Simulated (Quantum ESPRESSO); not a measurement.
## A series of single points on Ta

System: Ta (Fm-3m, 1 atom in the cell).
Method: Kohn-Sham DFT of a periodic cell, r2SCAN, SG15 PBE 1.2, no spin polarisation (Quantum ESPRESSO 7.5).

The 7 runs differ only in the geometry, by an even scaling of the cell at fixed fractional positions. The structure derives from an entry of the Crystallography Open Database.

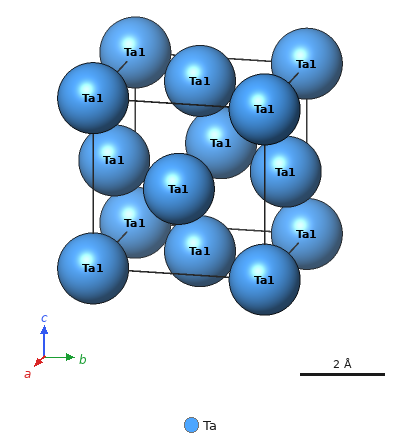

Figure 1. The structure of run 4 (spheres-only view of the cell 4 times as large as that of the calculation, set on its symmetry axes, seen slightly off an axis; atoms are numbered from 1 in the order of the input). An atom can appear more than once, as a periodic image.

## Input of run 4
```
&CONTROL
  calculation = 'scf'
  prefix = 'pwscf'
  outdir = './tmp'
  pseudo_dir = './pseudo'
  tprnfor = .true.
  tstress = .true.
  disk_io = 'nowf'
/
&SYSTEM
  ibrav = 0
  nat = 1
  ntyp = 1
  ecutwfc = 75
  nbnd = 21
  input_dft = 'r2scan'
  occupations = 'smearing'
  smearing = 'fd'
  degauss = 0.00367493
  nosym = .true.
  nr1 = 32
  nr2 = 32
  nr3 = 32
/
&ELECTRONS
  conv_thr = 1d-08
  electron_maxstep = 120
  mixing_beta = 0.5
/
ATOMIC_SPECIES
Ta   180.9479 Ta_ONCV_PBE-1.2.upf
CELL_PARAMETERS angstrom
   0.0000000000    2.1100000000    2.1100000000
   2.1100000000    0.0000000000    2.1100000000
   2.1100000000    2.1100000000    0.0000000000
ATOMIC_POSITIONS crystal
Ta     0.0000000000    0.0000000000    0.0000000000
K_POINTS automatic
8 8 8 0 0 0
```

Command:
```bash
OMP_NUM_THREADS=1 mpirun -n 2 pw.x -nk 2 -in pw.in > pw.out
```

Run 2 differs from it as follows:
```diff
-   0.0000000000    2.1100000000    2.1100000000
-   2.1100000000    0.0000000000    2.1100000000
-   2.1100000000    2.1100000000    0.0000000000
+   0.0000000000    2.0814829907    2.0814829907
+   2.0814829907    0.0000000000    2.0814829907
+   2.0814829907    2.0814829907    0.0000000000
```

## Results, with one run withheld

```csv
run,volume per atom (Å³),"free energy per atom, from the lowest run given (meV)",pressure (GPa)
1,17.661,0.00,2.34
2,18.036,?,?
3,18.412,7.98,−5.64
4,18.788,25.34,−9.21
5,19.164,50.76,−12.51
6,19.539,83.61,−15.54
7,19.915,123.27,−18.32
```

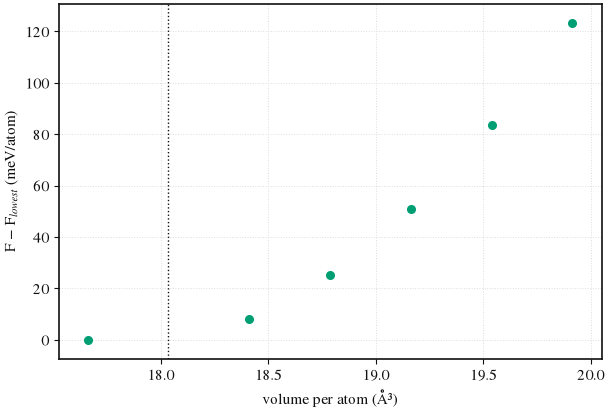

Figure 2. Free energy per atom of the runs given; the dotted line marks run 2.

What should run 2 give?

A cubic polynomial in V^(−2/3) (the Birch–Murnaghan form), fitted to the 6 runs given, misses them by at most 0.04 meV per atom. With x = V^(−2/3) − 0.14099 Å⁻², it reads F = 31.446 − 12649 x + 1.2367e+06 x² − 4.9935e+06 x³ (meV per atom). At run 2 it gives −0.72 meV per atom, and the run itself gives −0.69. The slope of the fit gives a pressure −dF/dV of −1.74 GPa there, and the run prints −1.79 GPa. The fit has its minimum at 17.875 Å³ per atom, where V d²F/dV² gives 197 GPa: the bulk modulus at this level, since symmetry fixes the shape and the positions.

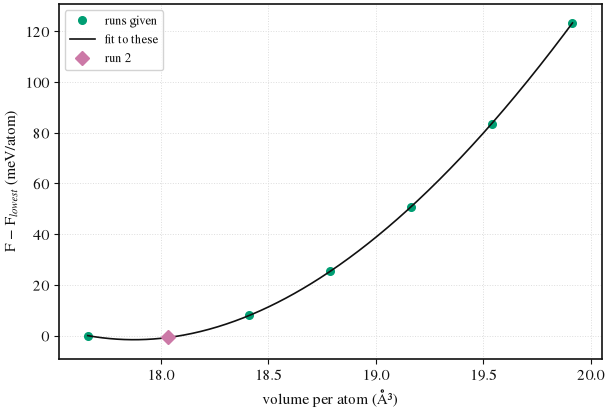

Figure 3. The fit and the withheld run.

## Some lines of the output (run 2)
```
[...]
     number of k points=   260  Fermi-Dirac smearing, width (Ry)=  0.0037
     total energy              =    -495.14244632 Ry
     total energy              =    -495.36768607 Ry
     total energy              =    -495.37953923 Ry
     total energy              =    -495.38036814 Ry
     total energy              =    -495.38039483 Ry
     total energy              =    -495.38039996 Ry
     total energy              =    -495.38040030 Ry
     total energy              =    -495.38040035 Ry
     the Fermi energy is    29.5223 ev
!    total energy              =    -495.38040035 Ry
     The total energy is F=E-TS. E is the sum of the following terms:
     Computing stress (Cartesian axis) and pressure
          total   stress  (Ry/bohr**3)                   (kbar)     P=      -17.90
```

Notes: Further notes kept with the run: potentials made for another functional. Points of doubt noted for this run: coarse mesh; potentials made for another functional. Spin–orbit coupling is left out, which matters for Ta.

Timing: 7 timed runs behind this (r2SCAN single point) needed 1.7 to 1.8 min of wall time each (median 1.8 min), on 2 MPI ranks of Arm Neoverse V2. The hosts were shared with other jobs, which can slow a run.
